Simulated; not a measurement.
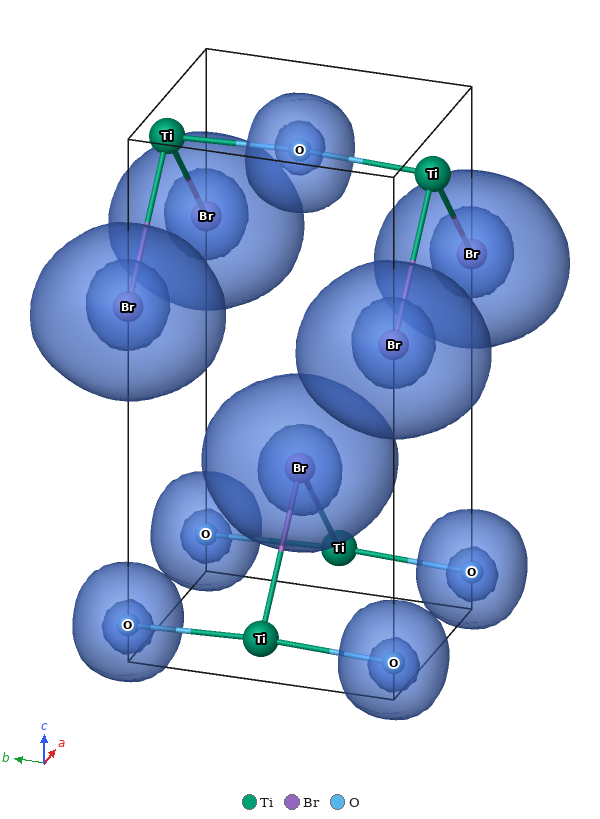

Figure 1: TiBrO. Isosurface of the electron localisation function at 0.7 (blue), seen at an oblique angle. Core shells and regions of very low density are left out. Sticks mark near contacts.

Space group Pmmn; changed on purpose from its base cell (volume × 1.03, shape and atoms relaxed); computed without spin polarisation.

Theory: DFT PBE+D3(BJ), scalar-relativistic, plane waves, PAW.

In a PAW calculation such maps are meaningful between the atoms, not at the nuclei.

The calculation's input:

```
crystal:
  lattice:
    - [3.3772694263, 0.0, 0.0]
    - [0.0, 4.0317446806, 0.0]
    - [0.0, 0.0, 8.0179719672]
  atoms:
    - { symbol: Ti, position: [0.0, 0.5, 0.0825150056] }
    - { symbol: Ti, position: [0.5, 0.0, 0.9174849944] }
    - { symbol: Br, position: [0.5, 0.5, 0.3275287624] }
    - { symbol: Br, position: [0.0, 0.0, 0.6724712376] }
    - { symbol: O, position: [0.5, 0.5, 0.9266369027] }
    - { symbol: O, position: [0.0, 0.0, 0.0733630973] }
basis:
  ecutwfc: 420
kpoints:
  mp_grid: { grid: [10, 10, 4] }
hamiltonian:
  xc: pbe
  dispersion: d3bj
scf:
  occupations: { method: gaussian, width: 0.1 }
output:
  forces: true
  stress: true
  eigenvalues: true
  write_density: true
  write_potential: true
  elf: true
  volumetric_format: npy
relax:
  adjacent_minimum: "off"
  f_tol: 0.01
  max_steps: 30
  cell: { stress_tol: 0.1, fix: [volume] }
```

Launched as:

```sh
dft run input.yaml --threads 2 --pin off --max-ram 5120MiB --backend cpu --events-out ev --progress --plain --runs-dir out
```

Below, planes, directions and counts refer to the conventional cell (a = 3.36 Å, b = 4.00 Å, c = 8.13 Å, α = 90.00°, β = 90.00°, γ = 90.00°).

The fields are those of the relaxed geometry.

**What do the ELF domains correspond to?**

The ELF exceeds this value in two regions wrapped around Br (the valence shell of each) and two regions wrapped around O (the valence shell of each), counted in one cell of 6 atoms. Any copies at cell faces, edges or corners count once. Along the contacts the grid gives the following. Ti–O (2.00 Å): the ELF peaks at about 0.85 in the valence shell of O, 0.6 Å from its nucleus, and is about 0.15 at the midpoint (no localised pair shows between them). Ti–Br (2.57 Å): the ELF is about 0.55 at the midpoint.

**Does the calculation give a band gap?**

It has no gap at the Fermi level in this calculation; for some compounds with open d or f shells that is a failure of the functional, or of the magnetic order tried, and not a property.

The PBE+D3(BJ) fixed-volume relaxation behind this (6 atoms in its input) needed 2.4 min on 2 threads of Intel Xeon at 2.5 GHz (Skylake/Cascade Lake), with a peak memory of 0.62 GiB. The host was shared, so the time is rough. The program was a development build.
